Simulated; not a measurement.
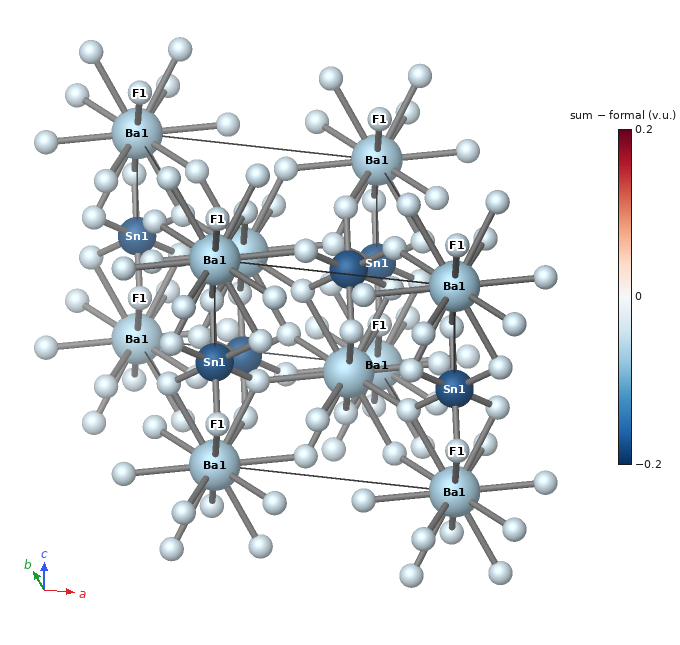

Atoms of BaSnF₆ (R-3, No. 148) coloured by their computed bond-valence sum less the size of their formal valence (view from a free direction).

Bond valence s = exp((R0 − d)/b), R0 fitted to published crystal structures with b = 0.37 Å; R0 in Å: Ba2+–F 2.172; Sn4+–F 1.808.

Origin of the cell: the input geometry of an electronic-structure calculation (not necessarily at equilibrium).

```
CELL_PARAMETERS angstrom
7.40257 0.00000 0.00000
-3.70129 6.41082 0.00000
0.00000 0.00000 7.40621
ATOMIC_POSITIONS crystal
Ba 0.00000 0.00000 0.00000
Sn 0.00000 0.00000 0.50000
F 0.93574 0.76512 0.33450
F 0.23488 0.17062 0.33450
F 0.17062 0.93574 0.66550
F 0.76512 0.82938 0.66550
F 0.06426 0.23488 0.66550
F 0.82938 0.06426 0.33450
Ba 0.66667 0.33333 0.33333
Sn 0.66667 0.33333 0.83333
F 0.60241 0.09845 0.66783
F 0.90155 0.50395 0.66783
F 0.83728 0.26907 0.99883
F 0.43179 0.16272 0.99883
F 0.73093 0.56821 0.99883
F 0.49605 0.39759 0.66783
Ba 0.33333 0.66667 0.66667
Sn 0.33333 0.66667 0.16667
F 0.26907 0.43179 0.00117
F 0.56821 0.83728 0.00117
F 0.50395 0.60241 0.33217
F 0.09845 0.49605 0.33217
F 0.39759 0.90155 0.33217
F 0.16272 0.73093 0.00117
```

Site labels: Ba1 at 0.000, 0.000, 0.000; Sn1 at 0.000, 0.000, 0.500; F1 at 0.936, 0.765, 0.334.

> Which site departs most from its formal valence?

Sn1, whose sum is 3.82 against 4: it is underbonded, its bonds being long for the ion.

> Give the sums of all sites.

| site | x, y, z | formal valence | bond-valence sum | difference |
| --- | --- | --- | --- | --- |
| Ba1 | 0.000, 0.000, 0.000 | +2 | 1.93 | -0.07 |
| Sn1 | 0.000, 0.000, 0.500 | +4 | 3.82 | -0.18 |
| F1 | 0.936, 0.765, 0.334 | −1 | 0.96 | -0.04 |

> Is the structure strained by this measure?

The global instability index (root mean square of the differences over all atoms) is 0.08 v.u.: little strain. The cell was not relaxed for this table, and a volume that is off by a few per cent shifts all sums together.

The PBEsol single point behind this (16 atoms in its input) took 3.2 s of wall time on 4 threads (processor not recorded). Launch command: `dft run input.yaml --threads 4 --pin off --max-ram 5120MiB --backend cpu --events-out ev --progress --plain --runs-dir out`. The program was a development build.
